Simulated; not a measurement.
**Single-point calculation of Si**

Si (I4/mmm, 1 atom in the cell), computed with DFT LDA, scalar-relativistic, plane waves, PAW, no spin polarisation.

The structure derives from a Materials Project entry. It belongs to a series of runs on one base structure; here: strain -0.030 along x and y, +0.000 along z, atoms carried along. Figures and captions count atoms from 1; the log counts them from 0 in places.

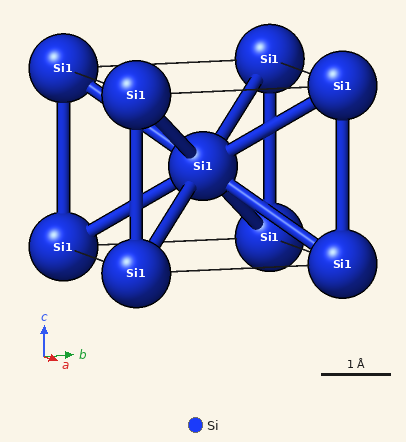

Figure 1. The structure as given in the input (ball-and-stick view of the cell 2 times as large as that of the calculation, set on its symmetry axes, seen slightly off an axis; atoms are numbered from 1 in the order of the input). An atom can appear more than once, as a periodic image. Near neighbours in the periodic cell (some may lie outside the picture): Si has 10 Si at 2.60 to 2.61 Å.

## Results in brief

```tsv
quantity	value
outcome	converged
space group (tolerance 0.01 Å)	I4/mmm (139)
electrons treated	4
free energy	−608.2391 eV
Fermi energy	11.834 eV
gap on the k-point mesh	none (metallic)
pressure	6.69 GPa
largest force (length of the vector)	under 0.001 eV/Å
hardware	2 threads of Arm Neoverse V2, 24 GiB of memory available, shared host
wall time	5.3 s (CPU time 10 s)
peak memory	0.45 GiB
```

## Notes

The cell is under a pressure of 6.7 GPa at this level, so it is not at its volume of zero pressure.

## Input
```yaml
crystal:
  lattice:
    - [-1.5865930527, 1.5865930527, 1.3048122898]
    - [1.5865930527, -1.5865930527, 1.3048122898]
    - [1.5865930527, 1.5865930527, -1.3048122898]
  atoms:
    - { symbol: Si, position: [0.0, 0.0, 0.0] }
basis:
  ecutwfc: 420
kpoints:
  mp_grid: { grid: [28, 28, 28] }
hamiltonian:
  xc: lda
scf:
  occupations: { method: gaussian, width: 0.15 }
output:
  forces: true
  stress: true
  eigenvalues: true
  write_density: true
  write_potential: true
  elf: true
  volumetric_format: npy
```

Launch command:
```bash
dft run input.yaml --threads 2 --pin off --max-ram 5120MiB --backend cpu --events-out ev --progress --plain --runs-dir out
```

## Output
```
Engine: dft, aarch64-unknown-linux-gnu
Pseudopotentials: kind: paw
Pseudopotential: Si, paw, valence charge 4, recommended cutoff 420 eV (normal), Si.paw
Functional definition: SPW92
  exchange = slater_x
  correlation = pw_c
Crystal: 1 atoms, lattice volume = 13.138 Å³
Basis set: ecut = 420 eV, 273 PW (Γ)
Bands: 6, of which v1, the nominal top of the filled ones, is band 2 counted from 1 (1 counted from 0)
Symmetry: 16 space group operations
Space group: I4/mmm (ITA 139), of the structure as read, at distance tolerance 2.4e-5 Å
k-points: 1639 of 21952
Non-local potential: Si, projectors of the file, l = 0: 2, l = 1: 2, l = 2: 2
PAW form: soft (Blöchl's): semilocal exchange-correlation on the pseudo side does not see the compensation charge
PAW frozen core: Si, regenerated for the run's functional, and the local potential with it (the file was generated under x = pbe(κ = 0.804, μ = 0.2195149727645171), c = pbe(β = 0.06672455060314922))
PAW one-centre angular grid: Si, 110 points (default); XC on 64 Gauss nodes
Initial density: superposition of atomic densities (neutral atoms: chi_scale 0, normalization atom), corrected by the library's trained network
Initial wavefunctions: pseudopotential atomic-orbital guess
Functional: x = slater, c = lda
SCF iter   1: F=—  HF=-608.239665 eV  |F-HF|=—  |Δ(HF+E_count)|=         —  Δρ=3.89e-3  dr2=1.44e-3  ethr=1.77e-3  ⟨swp⟩=5.0  Hψ=92641  notcnv=0
preconditioner: auto → none  [metal: Δε(μ)=0.006 eV  Ē_g=14.549 eV  σ=0.150 eV  W_gap=0.02  n_scr=0 (ndim 8)  ℏωp=20.5 eV  f_vac=0.000  D(μ)=0.37/eV (n_scr^D=0)]
SCF iter   2: F=—  HF=-608.239162 eV  |F-HF|=—  |Δ(HF+E_count)|=   5.03e-4  Δρ=1.63e-3  dr2=2.21e-4  ethr=3.60e-5  ⟨swp⟩=1.1  Hψ=23062  notcnv=0
SCF iter   3: F=—  HF=-608.239080 eV  |F-HF|=—  |Δ(HF+E_count)|=   8.26e-5  Δρ=1.30e-4  dr2=6.40e-7  ethr=5.52e-6  ⟨swp⟩=2.0  Hψ=12734  notcnv=0
SCF iter   4: F=—  HF=-608.239080 eV  |F-HF|=—  |Δ(HF+E_count)|=   6.24e-7  Δρ=1.68e-5  dr2=3.31e-8  ethr=1.60e-8  ⟨swp⟩=2.0  Hψ=12757  notcnv=0
iter 5 did not close the SCF: its close was put off for the readings that it lacked (scf_convergence_deferred on its scf_iter line)
SCF iter   5: F=-608.239080 eV  HF=-608.239080 eV  |F-HF|=2.87e-10  |Δ(HF+E_count)|=   1.52e-8  Δρ=2.56e-6  dr2=6.92e-10  ethr=8.27e-10  ⟨swp⟩=2.0  Hψ=12730  notcnv=0
SCF iter   6: F=-608.239080 eV  HF=-608.239080 eV  |F-HF|=1.14e-13  |Δ(HF+E_count)|=  2.30e-10  Δρ=9.07e-8  dr2=7.15e-13  ethr=1.73e-11  ⟨swp⟩=3.8  Hψ=38464  notcnv=0
SCF 1 converged in 6 iterations: F = -608.239080 eV  dr2 = 7.15e-13
  greatest PAW one-centre occupation: 0.674 electrons in one spin orbital (limit 2), on the Si atom at site 0 (counted from 0), in its partial waves of l = 0
SCF converged after 6 iterations
Free energy (F): -608.239080 eV
Harris-Foulkes:  -608.239080 eV  (|F-HF|=1.14e-13)
Internal energy: -608.234884 eV  (E = F + TS)
E sigma→0 (E₀):  -608.236982 eV
Entropy (-TS):   -0.004196 eV (-4.196 meV/atom)
Fermi energy:    11.834467 eV
--- Per-component energies (eV) ---
  E_band       = 23.261165
  E_kinetic    = 43.501676
  E_local      = 4.294214  (includes V_loc(G=0)·N_el)
  E_nonlocal   = 26.632211
  E_hartree    = 0.404773
  E_xc         = -56.664153
  E_vxc        = -49.507732  (∫ρ·V_xc dr)
  E_paw        = -485.695193  (= ΣΔE_a)
  E_vpaw       = -2.468757  (= ΣTr[D̂ρ^β])
  E_aug_tail   = 0.000006  (compensation charges beyond the density's cutoff)
  E_ewald      = -140.792750
  E_core_change = 0.084331  (= ΣΔE_core)
  E_smearing   = -0.004196  (= −TS)
  E_closure    = 0.000000  (closes the sum)
  Σ components = -608.239080   (vs F -608.239080, Δ=0.00e0)
--- Forces (eV/Å), atoms counted from 1 ---
  atom   1  Si     0.00000000     0.00000000     0.00000000
  max |Σ_I F_I| component: 3.94e-31 eV/Å
--- Stress (GPa, compression-positive) ---
        7.194670       0.000000       0.000000
        0.000000       7.194670       0.000000
       -0.000000      -0.000000       5.667016
  P = ⅓ Tr σ = 6.6855 GPa (66.855 kbar)
--- Band table (eV; the first three rows and the last of 1639) ---
  k-point 0: bands = ["-3.4440", "21.7296", "22.6990", "22.6990", "25.3139", "26.3389"]
  k-point 1: bands = ["-3.4073", "20.8419", "22.7203", "23.2733", "25.4972", "25.8697"]
  k-point 2: bands = ["-3.2974", "19.4558", "22.7836", "23.7856", "25.1941", "25.9643"]
  k-point 1638: bands = ["9.4386", "9.4386", "10.7529", "12.8535", "15.8565", "18.3683"]
```

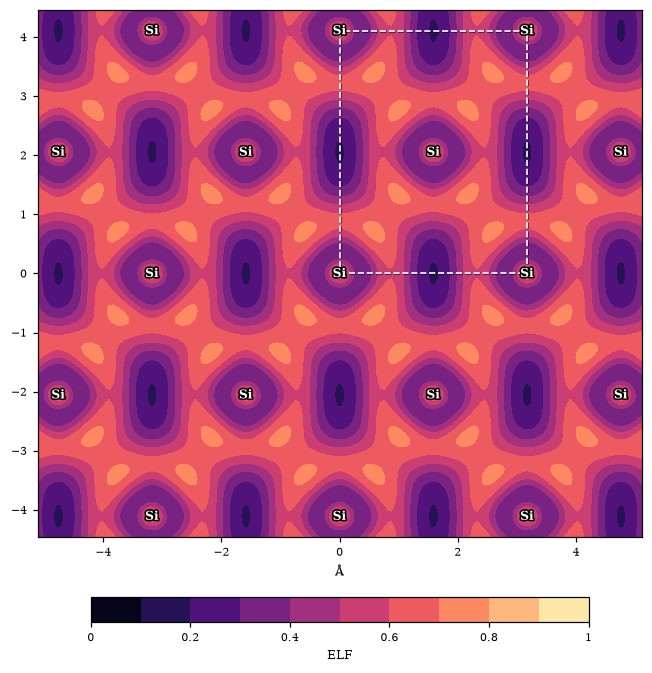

Figure 2. Electron localisation function on the (011̄) plane of the conventional cell. Atoms in the plane: Si. In a PAW calculation such maps are meaningful between the atoms, not at the nuclei.

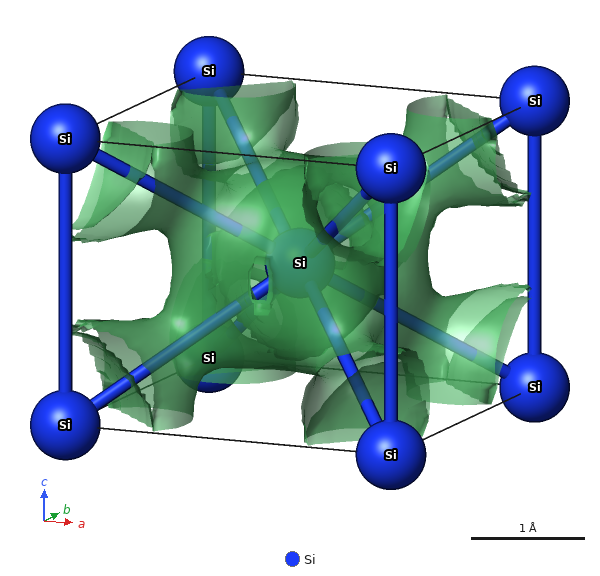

Figure 3. Isosurface of the electron localisation function at 0.6 (green), seen at an oblique angle. Core shells and regions of very low density are left out. Sticks mark near contacts. The outline is the cell set on symmetry axes. The ELF exceeds this value in one network that runs through the whole crystal, counted in one cell of 2 atoms. Along the contacts the grid gives the following. Si–Si (2.60 Å): the ELF peaks at about 0.75 between the atoms (localised, shared-pair bonding).
